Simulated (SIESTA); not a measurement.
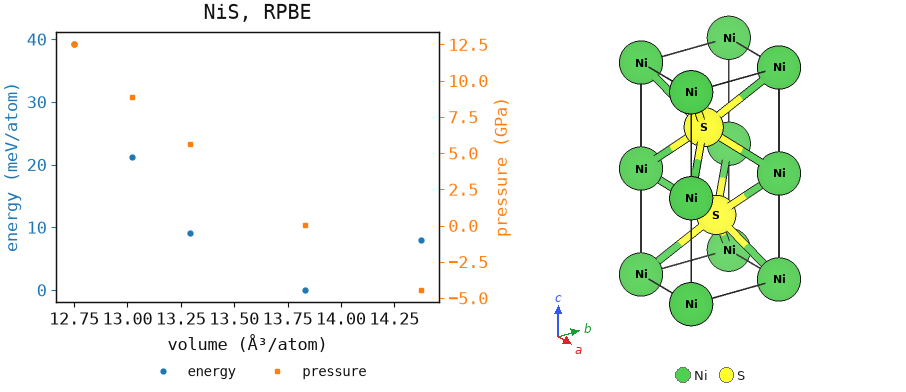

The plot gives the computed energy and pressure against volume for NiS, space group P6_3/mmc (No. 194). The conventional cell is drawn beside the plot.

Cell as given: a = 3.425 Å, b = 3.425 Å, c = 5.340 Å, α = 90.00°, β = 90.00°, γ = 120.00°; 4 atoms.

Method: DFT in numerical atomic orbitals with pseudopotentials, collinear spins; energies at scaled volumes of the given cell, shape and fractions fixed, counted from the fit's minimum, third-order Birch-Murnaghan fit (SIESTA 5.4.2). Level: RPBE, collinear spin.

k mesh 6×6×4; occupations Fermi–Dirac; smearing width 0.05 eV; potentials PseudoDojo 0.4 standard, converted to PSML; program settings basis DZP, mesh cutoff 800 Ry.

The points at volume 13.56 Å³/atom and 14.10 Å³/atom are left out of the plot. What values does the calculation give there?

```
volume (Å³/atom)  energy (meV/atom)  pressure (GPa)
           13.56               2.21            2.62
           14.10               2.01           -2.38
```

Caveats: mulliken charges of long orbitals; short basis over semicore shells; the atomic fractions, and in a volume scan the shape, are frozen while scaling, which makes layered, chain and framework solids too stiff.

Time and hardware: the RPBE equation of state behind this (4 atoms in its input) took 16 min of wall time on one thread of Intel Xeon Platinum 8488C (Sapphire Rapids). The host was shared with other jobs.
